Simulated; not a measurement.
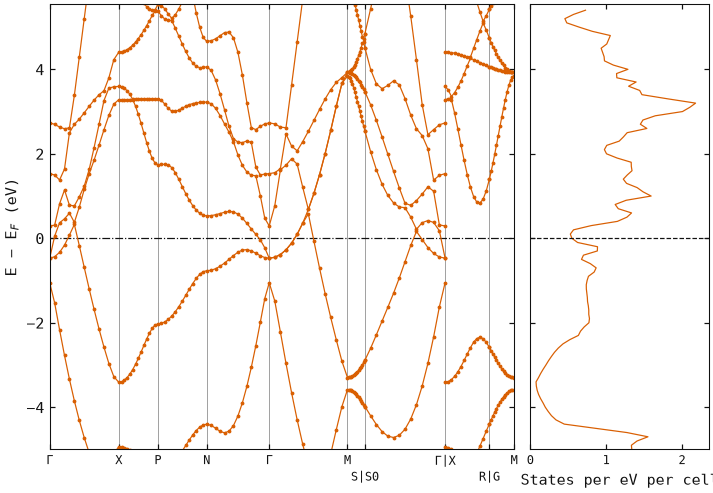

Band structure and density of states. Energies are counted from the Fermi level.

**Which of these calculations gave it?**
A. SiNi3Mo2, space group P6_3/mmc (No. 194), 12 atoms in the cell; PBE, no spin polarisation
B. InTe, space group Fm-3m, 2 atoms in the cell; r2SCAN
C. ZrH2, space group I4/mmm (No. 139), 3 atoms in the cell; PBEsol

C. A metal: 2 bands cross the Fermi level along this path. The last band that the electron count would fill rises to 0.58 eV above the Fermi level between Γ and M, leaving holes there, and the next band dips to 0.47 eV below it at Γ, holding electrons: an overlap of 1.05 eV. Bands cross the Fermi level on Γ–X, N–Γ, Γ–M and S0–Γ, and not on X–P, P–N, M–S, X–R and G–M. A body-centred tetragonal lattice: the path Γ–X–P–N–Γ–M–S|S0–Γ|X–R|G–M runs through the special points of its Brillouin zone.

Level of theory: DFT PBEsol, scalar-relativistic, plane waves, PAW, no spin polarisation, 18×18×18 k mesh, 420 eV cutoff, Gaussian smearing of 0.1 eV.

Time and hardware: 3 timed runs behind this (inputs of 2 to 12 atoms) needed 51 to 81 s of wall time each, on 1 to 4 threads of Arm Neoverse V2 or Intel Xeon Platinum 8259CL (Skylake/Cascade Lake). The hosts were shared with other jobs. The program was a development build.
